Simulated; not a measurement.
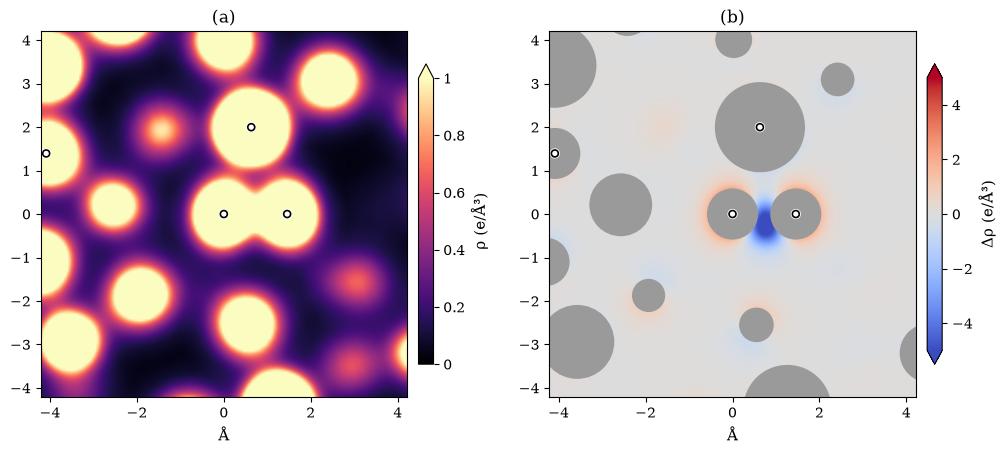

A point defect in ZrO2, in a 48-site supercell (relaxed): (a) valence pseudo-density and (b) its difference from the perfect crystal, on a plane through the defect site (centre) and two of its neighbours; periodic copies of the defect may show near the edges. Circles mark nuclei; grey discs cover the cores in (b).

Host space group Pca2_1; k mesh 2×2×2, Gaussian smearing of 0.05 eV; spin-polarised. Periodic copies of the defect are only 8.9 Å apart, so its states may overlap. The defect started at one place with small seeded moments; other sites and spin states weren't tried.

All numbers below come from DFT PBE, scalar-relativistic, plane waves, PAW.

Which defect is it: interstitial O, interstitial H or interstitial Li?

Interstitial O: the cell holds an extra atom off the host sites. Counted by group (filled d shells left out), the cell holds 6 valence electrons more than the perfect one, and no moment.

Run times: 110 s (neutral defect) and 5.9 s (perfect supercell), on 4 threads of Intel(R) Xeon(R) 6975P-C (Granite Rapids), on a shared host.
